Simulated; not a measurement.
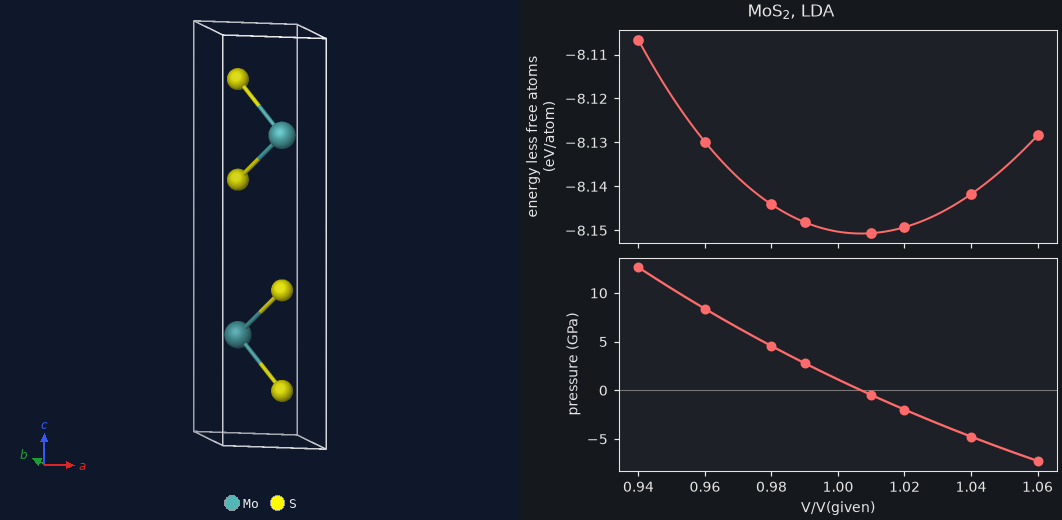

Plotted: energy less free atoms and pressure against V/V(given) for MoS₂, space group P6_3/mmc (No. 194). The conventional cell is drawn beside the plot.

Starting cell:
```xyz
6
Lattice="3.1610 0.0000 0.0000 -1.5805 2.7375 0.0000 0.0000 0.0000 12.2950" Properties=species:S:1:pos:R:3 pbc="T T T"
Mo    0.0000    1.8250    3.0737
Mo    1.5805    0.9125    9.2212
S     0.0000    1.8250    7.7151
S     1.5805    0.9125    1.5676
S     0.0000    1.8250   10.7274
S     1.5805    0.9125    4.5799
```

Method: periodic Kohn-Sham DFT of a crystal at fixed atoms, scaled to the stated factor times the given cell; pressure positive in compression, energy less spherical unpolarised free atoms. Level: LDA.

method all-electron LAPW; relativity scalar; k mesh 10×10×3; occupations Fermi–Dirac; smearing width 0.03 eV; basis error target 1 (meV/atom); nucleus Gaussian.

V(given) is 17.73 Å³/atom.

**What equilibrium volume and bulk modulus follow from the curve?**

A third-order Birch–Murnaghan fit gives V0 = 17.86 Å³/atom, B0 = 158 GPa and B′ = 4.3.

**How does the pressure vary with V/V(given)?**

It falls from 12.6 GPa at V/V(given) 0.94 to −7.2 GPa at 1.06, and changes sign near 1.01.

Caveats: the atomic fractions, and in a volume scan the shape, are frozen while scaling, which makes layered, chain and framework solids too stiff.

Timing: 8 timed runs behind this (inputs of 6 atoms) needed 43 to 47 s of wall time each (median 44 s), on 2 threads of Arm Neoverse V1. Launch command: `dft run input.yaml --threads 2 --pin off --max-ram 8192MiB --backend cpu --events-out ev --progress --plain --runs-dir out`. The hosts were shared, and the program was a development build.
